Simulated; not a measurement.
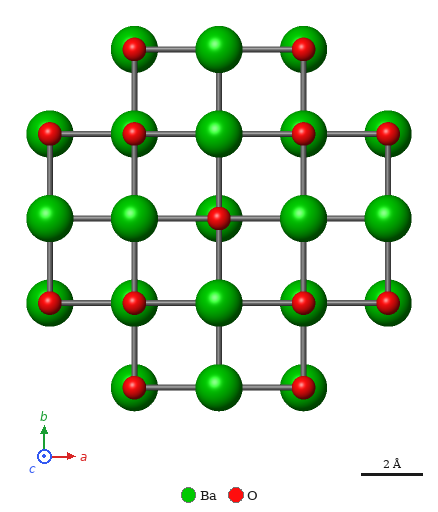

A crystal of BaO (set up in Fm-3m), before the relaxation. The picture is a ball-and-stick view of the conventional cell (4 times the calculation's cell), seen along the c axis. Lengths and directions refer to the drawn axes.

Computed with DFT PBE+D3(BJ), scalar-relativistic, plane waves, PAW.

Input
```yaml
crystal:
  lattice:
    - [0.0, 2.79039168, 2.79039168]
    - [2.79039168, 0.0, 2.79039168]
    - [2.79039168, 2.79039168, 0.0]
  atoms:
    - { symbol: Ba, position: [0.0, 0.0, 0.0] }
    - { symbol: O, position: [0.5, 0.5, 0.5] }
basis:
  ecutwfc: 420
kpoints:
  mp_grid: { grid: [8, 8, 8] }
hamiltonian:
  xc: pbe
  dispersion: d3bj
scf:
  occupations: { method: gaussian, width: 0.02 }
output:
  forces: true
  stress: true
  eigenvalues: true
  write_density: true
  write_potential: true
  elf: true
  volumetric_format: npy
relax:
  adjacent_minimum: "off"
  f_tol: 0.01
  max_steps: 80
  cell: { stress_tol: 0.05 }
```

Launched with:
```bash
dft run input.yaml --threads 1 --pin off --max-ram 2048MiB --backend cpu --events-out ev --progress --plain --runs-dir out
```

**Predict the outcome.**

The atoms keep their places relative to the cell (all moves are under 0.005 Å). The volume changes by −2.8 %, with a = b = c 5.581 → 5.529 Å (−0.9 %). Near-neighbour distances that change, for instance: Ba1–O2 2.790 → 2.764 Å. The space group stays Fm-3m (No. 225). Over 3 accepted moves (6 points after the start) the energy falls by 3.8 meV per atom. All forces vanish by symmetry, so only the cell relaxes. The pressure goes from −1.94 to 0.00 GPa. The line search rejected the trial step at point 1 of the run. At 2 points the geometry stayed and the basis and grid were re-selected for the new cell (energy shift of 0.9 meV per atom at most each time). The run took 11 s on 1 thread of Arm Neoverse V1, with other jobs on the host, peak memory 0.31 GiB.

The end point in the same view:

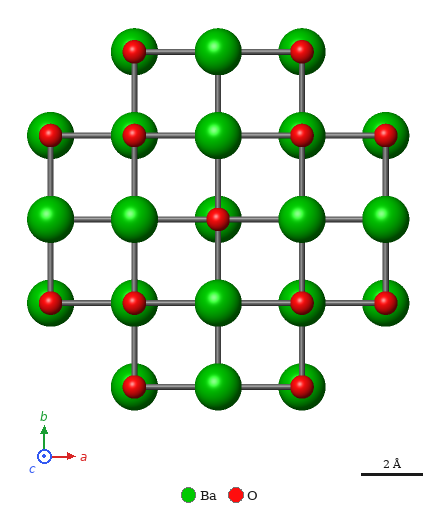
